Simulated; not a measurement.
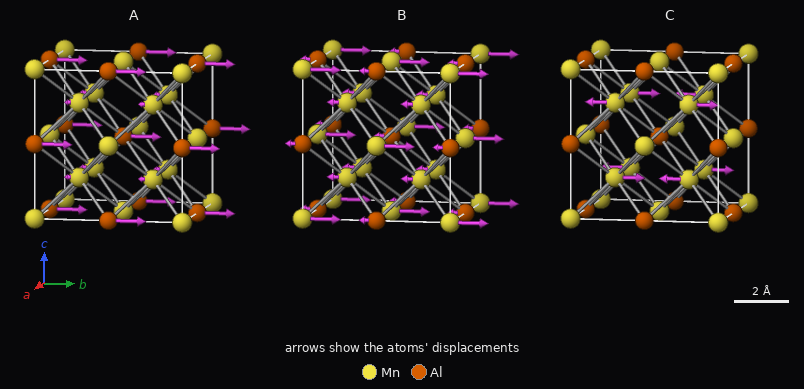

Three optical modes of crystalline Mn$_{3}$Al at the zone centre, in no order (one member of each degenerate set). The pink arrows give the relative displacements of the atoms. A ball-and-stick model of the conventional cell (4 times the calculation's cell), seen slightly off an axis. Lengths and directions refer to the drawn axes.

Level of theory: DFT PBEsol, scalar-relativistic, plane waves, PAW. (plane-wave cutoff 420 eV; k-point mesh 14 × 14 × 14; occupations gaussian; smearing width 0.15 eV; collinear spin)

Order them from the lowest to the highest frequency (imaginary ones first).

B (152 cm⁻¹), C (273 cm⁻¹), A (380 cm⁻¹). B, T₁u: The Mn (4a) sublattice moves against the Mn (8c) and Al sublattices, along b; the kinetic energy is shared as Mn 96 %, Al 4 %. C, T₂g: The Mn (4a) and Al atoms stay at rest; all motion is along b; atoms of one kind move against one another, with no net shift of their sublattice. A, T₁u: The Mn (4a) atoms hardly move; the Al sublattice moves against the Mn (8c) sublattice, along b; the kinetic energy is shared as Al 82 %, Mn 18 %. The crystal is metallic in this run.

Timing: the PBEsol phonon run behind this took 3.5 min (wall time) on 2 threads of Arm Neoverse V1, with a peak memory of 1.3 GiB. The command was `dft run input.yaml --threads 2 --pin off --max-ram 5120MiB --backend cpu --events-out ev --progress --plain --runs-dir out`. The host was shared with other jobs. The program was a development build.
